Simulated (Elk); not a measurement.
HfOs: band-structure calculation (part 2 of 2)

HfOs (Pm-3m, 2 atoms in the cell); DFT, PBE, all-electron APW+lo, Dirac cores, scalar-relativistic bands, no spin polarisation (Elk 11.2.3 (patched build)); R·Gmax 7.5, 10×10×10 k-mesh. The structure derives from an entry of the Crystallography Open Database.

Geometry of the input (Å; fractional positions):
```
3.2390  0.0000  0.0000
0.0000  3.2390  0.0000
0.0000  0.0000  3.2390
Hf 0.0000  0.0000  0.0000
Os 0.5000  0.5000  0.5000
```

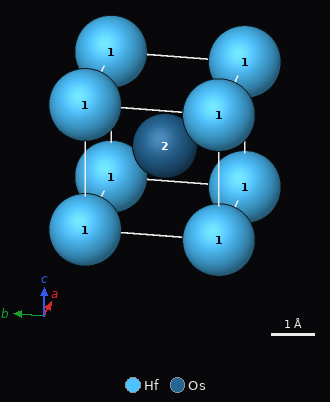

*The structure (spheres-only view of the cell of the calculation, seen at an oblique angle; atoms are numbered from 1 in the order of the input).*

INFO.OUT, continued
```
Energies :
 Fermi                       :     0.31010781928588
 sum of occupied eigenvalues :     -19831.450443944
 electron kinetic            :      36498.917377872
 core electron kinetic       :      35218.558615778
 Coulomb                     :     -68229.112073815
 Coulomb potential           :     -55478.660272358
 nuclear-nuclear             :     -3257.1737632418
 electron-nuclear            :     -74540.865300204
 Hartree                     :      9568.9269896301
 Madelung                    :     -40489.781937636
 xc potential                :     -851.70754945745
 exchange                    :     -641.72227225115
 correlation                 :     -9.0048465938382
 electron entropic           :    -0.94925001867434E-04
 total energy                :     -32380.921909714

Charges :
 core                        :    92.00000000
 valence                     :    56.00000000
 interstitial                :    3.916313240
 muffin-tins (core leakage)
  species : 1 (Hf)
   atom 1                    :    69.70421547     (  0.2218706719E-05)
  species : 2 (Os)
   atom 1                    :    74.37947129     ( -0.8064134107E-06)
 total in muffin-tins        :    144.0836868
 total calculated charge     :    147.9995594
 total charge                :    148.0000000
 error                       :   0.4405707993E-03

RMS change in Kohn-Sham potential (target) :   0.1457456022     (  0.1000000000E-05)
Absolute change in total energy (target)   :   0.3187374639     (  0.1000000000E-04)

[... loops left out ...]

┌──────────────────┐
│ Loop number : 19 │
└──────────────────┘

Energies :
 Fermi                       :     0.47276519309287
 sum of occupied eigenvalues :     -19815.181484916
 electron kinetic            :      36507.899077071
 core electron kinetic       :      35219.075437505
 Coulomb                     :     -68236.598256587
 Coulomb potential           :     -55471.138636066
 nuclear-nuclear             :     -3257.1737632418
 electron-nuclear            :     -74563.695899946
 Hartree                     :      9584.2714066007
 Madelung                    :     -40501.028938554
 xc potential                :     -851.94192592071
 exchange                    :     -642.14006479635
 correlation                 :     -9.0065087592642
 electron entropic           :    -0.15340584513988E-03
 total energy                :     -32379.845906478

Charges :
 core                        :    92.00000000
 valence                     :    56.00000000
 interstitial                :    3.750681105
 muffin-tins (core leakage)
  species : 1 (Hf)
   atom 1                    :    69.84307374     (  0.2051952492E-05)
  species : 2 (Os)
   atom 1                    :    74.40624515     ( -0.8190947867E-06)
 total in muffin-tins        :    144.2493189
 total calculated charge     :    147.9996123
 total charge                :    148.0000000
 error                       :   0.3876636759E-03

RMS change in Kohn-Sham potential (target) :   0.8097884659E-08 (  0.1000000000E-05)
Absolute change in total energy (target)   :   0.3408054909E-05 (  0.1000000000E-04)

Convergence targets achieved

┌──────────────────┐
│ Loop number : 20 │
└──────────────────┘

Energies :
 Fermi                       :     0.47276519336297
 sum of occupied eigenvalues :     -19815.181484756
 electron kinetic            :      36507.899077223
 core electron kinetic       :      35219.075437625
 Coulomb                     :     -68236.598256539
 Coulomb potential           :     -55471.138636145
 nuclear-nuclear             :     -3257.1737632418
 electron-nuclear            :     -74563.695899747
 Hartree                     :      9584.2714064492
 Madelung                    :     -40501.028938467
 xc potential                :     -851.94192583420
 exchange                    :     -642.14006479307
 correlation                 :     -9.0065087593093
 electron entropic           :    -0.15340584595337E-03
 total energy                :     -32379.845906275

Charges :
 core                        :    92.00000000
 valence                     :    56.00000000
 interstitial                :    3.750681111
 muffin-tins (core leakage)
  species : 1 (Hf)
   atom 1                    :    69.84307374     (  0.2051953196E-05)
  species : 2 (Os)
   atom 1                    :    74.40624515     ( -0.8190944740E-06)
 total in muffin-tins        :    144.2493189
 total calculated charge     :    147.9996123
 total charge                :    148.0000000
 error                       :   0.3876636739E-03

┌──────────────────────────────┐
│ Self-consistent loop stopped │
└──────────────────────────────┘

Wrote STATE.OUT
```

File EVALCORE.OUT
```
Species :    1 (Hf), atom :    1
 n =  1, l =  0, k =  1 :   -2395.473282
 n =  2, l =  0, k =  1 :   -408.8648261
 n =  2, l =  1, k =  1 :   -390.4300923
 n =  2, l =  1, k =  2 :   -346.6253606
 n =  3, l =  0, k =  1 :   -92.65122713
 n =  3, l =  1, k =  1 :   -84.48712984
 n =  3, l =  1, k =  2 :   -75.09899233
 n =  3, l =  2, k =  2 :   -61.29800277
 n =  3, l =  2, k =  3 :   -59.25069499
 n =  4, l =  0, k =  1 :   -18.13999304
 n =  4, l =  1, k =  1 :   -14.79615852
 n =  4, l =  1, k =  2 :   -12.64788076
 n =  4, l =  2, k =  2 :   -7.157039119
 n =  4, l =  2, k =  3 :   -6.763638236

Species :    2 (Os), atom :    1
 n =  1, l =  0, k =  1 :   -2710.391635
 n =  2, l =  0, k =  1 :   -471.1578867
 n =  2, l =  1, k =  1 :   -451.0006632
 n =  2, l =  1, k =  2 :   -394.7193696
 n =  3, l =  0, k =  1 :   -109.1344057
 n =  3, l =  1, k =  1 :   -100.1335832
 n =  3, l =  1, k =  2 :   -87.85898373
 n =  3, l =  2, k =  2 :   -72.81339638
 n =  3, l =  2, k =  3 :   -70.15496776
 n =  4, l =  0, k =  1 :   -22.50862095
 n =  4, l =  1, k =  1 :   -18.73342876
 n =  4, l =  1, k =  2 :   -15.85021745
 n =  4, l =  2, k =  2 :   -9.663858830
 n =  4, l =  2, k =  3 :   -9.129821735
```

File EFG.OUT
```
(electric field gradient tensor is in Cartesian coordinates)


Species :    1 (Hf), atom :    1

 EFG tensor :
  0.2082337920E-17 -0.4382014427E-16  0.1017571874E-15
 -0.4382014427E-16  0.1091529939E-16 -0.1621935907E-17
  0.1017571874E-15 -0.1621935907E-17 -0.1299763731E-16
 trace :   0.7241496591E-31
 eigenvalues :
 -0.1143240460E-15  0.5965543453E-17  0.1083585025E-15


Species :    2 (Os), atom :    1

 EFG tensor :
 -0.5024985640E-16 -0.4190994236E-16  0.1517578078E-15
 -0.4190994236E-16 -0.9275190315E-17 -0.3015473145E-18
  0.1517578078E-15 -0.3015473145E-18  0.5952504672E-16
 trace :   0.4683861625E-30
 eigenvalues :
 -0.1643421044E-15 -0.5052082044E-17  0.1693941865E-15
```

File LINENGY.OUT
```
Species : 1 (Hf), atom : 1
 APW functions :
  l = 0, energy derivative = 0 :   0.1500000000
  l = 1, energy derivative = 0 :   0.1500000000
  l = 2, energy derivative = 0 :   0.1500000000
  l = 3, energy derivative = 0 :   0.1500000000
  l = 4, energy derivative = 0 :   0.1500000000
  l = 5, energy derivative = 0 :   0.1500000000
  l = 6, energy derivative = 0 :   0.1500000000
  l = 7, energy derivative = 0 :   0.1500000000
  l = 8, energy derivative = 0 :   0.1500000000
 local-orbital functions :
  l.o. = 1, l = 0, energy derivative = 0 :   0.1500000000
  l.o. = 1, l = 0, energy derivative = 1 :   0.1500000000
  l.o. = 2, l = 1, energy derivative = 0 :   0.1500000000
  l.o. = 2, l = 1, energy derivative = 1 :   0.1500000000
  l.o. = 3, l = 2, energy derivative = 0 :   0.1500000000
  l.o. = 3, l = 2, energy derivative = 1 :   0.1500000000
  l.o. = 4, l = 3, energy derivative = 0 :   0.1500000000
  l.o. = 4, l = 3, energy derivative = 1 :   0.1500000000
  l.o. = 5, l = 3, energy derivative = 0 :   0.1500000000
  l.o. = 5, l = 3, energy derivative = 0 :   0.4276844289E-01
  l.o. = 6, l = 0, energy derivative = 0 :   0.1500000000
  l.o. = 6, l = 0, energy derivative = 0 :   -1.798332796
  l.o. = 7, l = 1, energy derivative = 0 :   0.1500000000
  l.o. = 7, l = 1, energy derivative = 0 :  -0.6381407415
  l.o. = 8, l = 3, energy derivative = 0 :   0.1500000000
  l.o. = 8, l = 3, energy derivative = 1 :   0.1500000000
  l.o. = 8, l = 3, energy derivative = 2 :   0.1500000000

Species : 2 (Os), atom : 1
 APW functions :
  l = 0, energy derivative = 0 :   0.1500000000
  l = 1, energy derivative = 0 :   0.1500000000
  l = 2, energy derivative = 0 :   0.1500000000
  l = 3, energy derivative = 0 :   0.1500000000
  l = 4, energy derivative = 0 :   0.1500000000
  l = 5, energy derivative = 0 :   0.1500000000
  l = 6, energy derivative = 0 :   0.1500000000
  l = 7, energy derivative = 0 :   0.1500000000
  l = 8, energy derivative = 0 :   0.1500000000
 local-orbital functions :
  l.o. = 1, l = 0, energy derivative = 0 :   0.1500000000
  l.o. = 1, l = 0, energy derivative = 1 :   0.1500000000
  l.o. = 2, l = 1, energy derivative = 0 :   0.1500000000
  l.o. = 2, l = 1, energy derivative = 1 :   0.1500000000
  l.o. = 3, l = 2, energy derivative = 0 :   0.1500000000
  l.o. = 3, l = 2, energy derivative = 1 :   0.1500000000
  l.o. = 4, l = 3, energy derivative = 0 :   0.1500000000
  l.o. = 4, l = 3, energy derivative = 1 :   0.1500000000
  l.o. = 5, l = 3, energy derivative = 0 :   0.1500000000
  l.o. = 5, l = 3, energy derivative = 0 :   -1.241466860
  l.o. = 6, l = 0, energy derivative = 0 :   0.1500000000
  l.o. = 6, l = 0, energy derivative = 0 :   -2.689821456
  l.o. = 7, l = 1, energy derivative = 0 :   0.1500000000
  l.o. = 7, l = 1, energy derivative = 0 :   -1.196266811
  l.o. = 8, l = 2, energy derivative = 0 :   0.1500000000
  l.o. = 8, l = 2, energy derivative = 0 :   0.5108856802
  l.o. = 9, l = 3, energy derivative = 0 :   0.1500000000
  l.o. = 9, l = 3, energy derivative = 1 :   0.1500000000
  l.o. = 9, l = 3, energy derivative = 2 :   0.1500000000
```

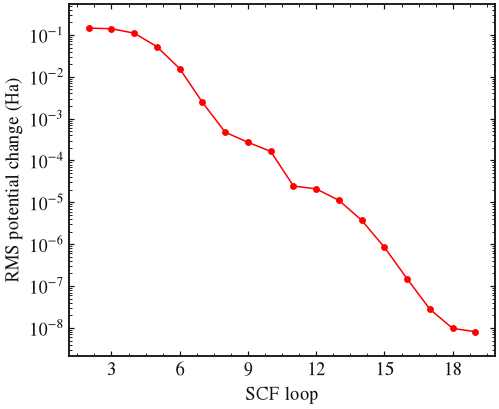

*Convergence of the self-consistent field: RMS potential change against the SCF loop.*

The residual falls at every step.

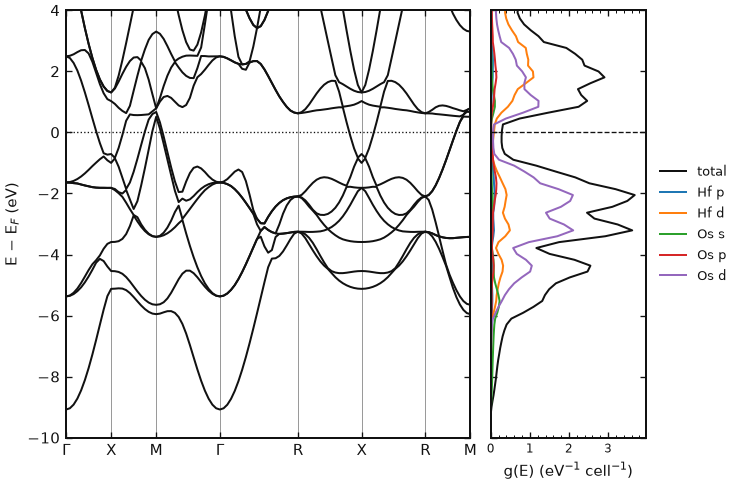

*Band structure along Γ–X–M–Γ–R–X–R–M and density of states (resolved by atom and angular momentum inside the muffin-tin spheres), with energies from the Fermi level.*

Bands cross the Fermi level: a metal at this level of theory.

Key numbers

```tsv
quantity	value
outcome	converged
space group (tolerance 0.01 Å)	Pm-3m (221)
total energy	−32379.845906 hartree
Fermi energy	0.472765 hartree
electronic character	metal
wall time	52 s
peak memory	0.07 GiB
```

Spin–orbit coupling is left out, which matters for Hf and Os.

Hardware used: one thread of Arm Neoverse V1. The host was shared with other jobs.
